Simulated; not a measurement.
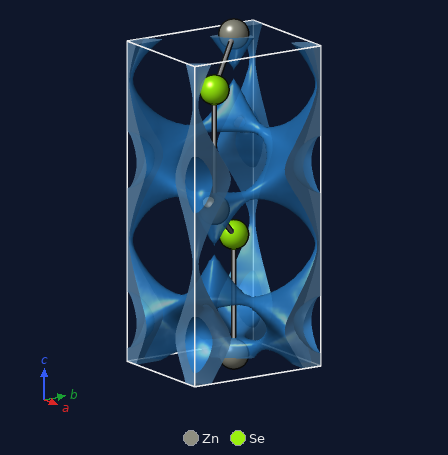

Bond-valence mismatch map for Zn2+ in ZnSe (P6_3mc): the blue surface encloses the points where |V − 2| < 0.5 v.u. (1×1×1 cells, view slightly off an axis). Pale faces close the region where the drawn box cuts it.

At each point the valence sum V of a Zn2+ ion is computed from the anions within 5 Å (s = exp((R0 − d)/b), R0 fitted to published crystal structures with b = 0.37 Å; R0: Zn2+–Se 2.221 Å). The other Zn2+ ions are ignored. This is an empirical screen for pathways, not an energy calculation.

Origin of the cell: the geometry relaxed with the program, DFT, r2SCAN, plane waves, PAW.

Space group P6_3mc (No. 186). a = 4.000 Å, b = 4.000 Å, c = 6.569 Å, α = 90.00°, β = 90.00°, γ = 120.00°
```tsv
atom	site	symmetry	x	y	z
Zn	2b	3m.	0.3333	0.6667	0.0055
Se	2b	3m.	0.3333	0.6667	0.3795
```

**What pathways for Zn2+ does the map suggest at this level (counting the regions that come within 0.6 Å of a Zn site)?**

The regions form a three-dimensional network.

**At which mismatch do paths open?**

From a mismatch of about 0.45 v.u. the regions form a three-dimensional network. These are grid estimates, good to about 0.1 v.u.

**What is the valence sum at the Zn sites themselves?**

2.15 v.u., against the formal 2.

Time and hardware: the r2SCAN relaxation behind this (4 atoms in its input) took 57 s on 2 threads of Arm Neoverse N1. Launch command: `dft run input.yaml --threads 2 --pin off --max-ram 2211MiB --backend cpu --events-out ev --progress --plain --runs-dir out`. The host was shared, so the time is rough. The program was a development build.
